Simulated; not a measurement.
```yaml
crystal:
  lattice:
    - [1.25282, 2.16994, -0.14680]
    - [-1.25282, 2.16994, 0.18379]
    - [0.81801, 0.75140, 3.13643]
  atoms:
    - { symbol: B, position: [0.00061, 0.99969, 0.99908] }
    - { symbol: N, position: [0.33452, 0.33274, 0.99821] }
```

Space group P1; a structure from a database of computed crystals, not necessarily the ambient phase; changed on purpose from its base cell (engineering shear strain xz -0.1467, engineering shear strain yz +0.2200); computed pressure about −3 GPa in this cell; PAW files of the earlier set (soft_1).

These are results of an electronic-structure code, DFT PBE+D3(BJ), scalar-relativistic, plane waves, PAW, not measurements.

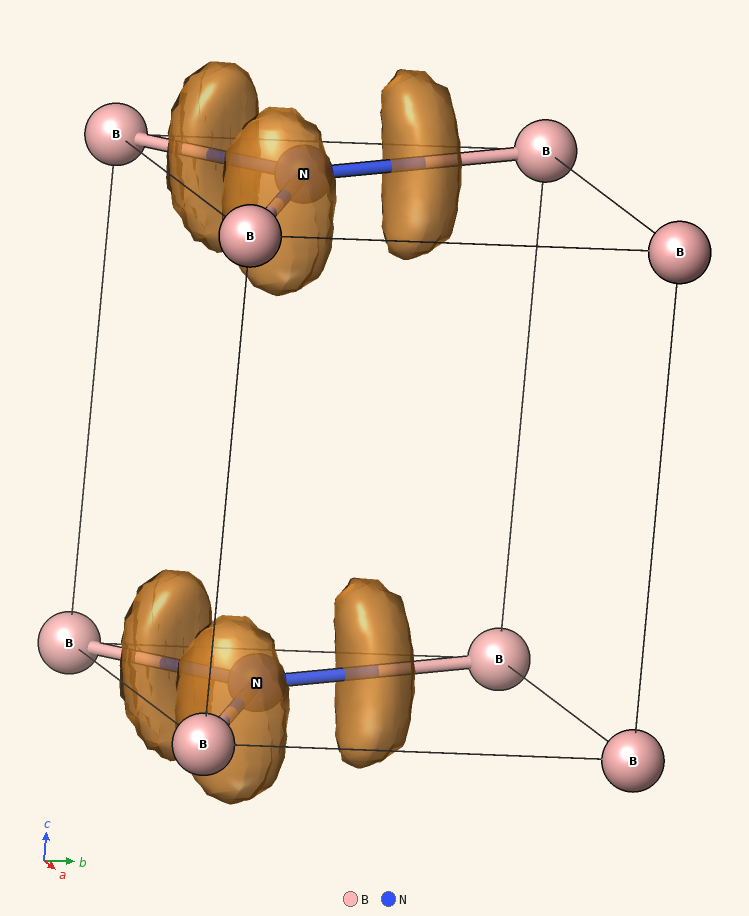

BN. Isosurface of the ELF at 0.85 (orange), seen slightly off an axis. Core shells and regions of very low density are left out. Sticks mark near contacts.

In a PAW calculation such maps are meaningful between the atoms, not at the nuclei.

Identify the bonds, lone pairs and shells in this picture.

At this value the surface marks out three regions between bonded B–N atoms (shared pairs), counted in one cell of 2 atoms. Regions shared between cells count once. Along the contacts the grid gives the following. B–N (1.45 Å): the ELF peaks at about 0.95 between the atoms; a shared but strongly polarised pair.

The PBE+D3(BJ) single point behind this (2 atoms in its input) took 23 s on one thread of Intel Xeon Platinum 8375C (Ice Lake), with a peak memory of 0.57 GiB. The command was `dft run input.yaml --threads 1 --pin off --max-ram 2048MiB --backend cpu --events-out ev --progress --plain --runs-dir out`. The host was shared, and the program was a development build.
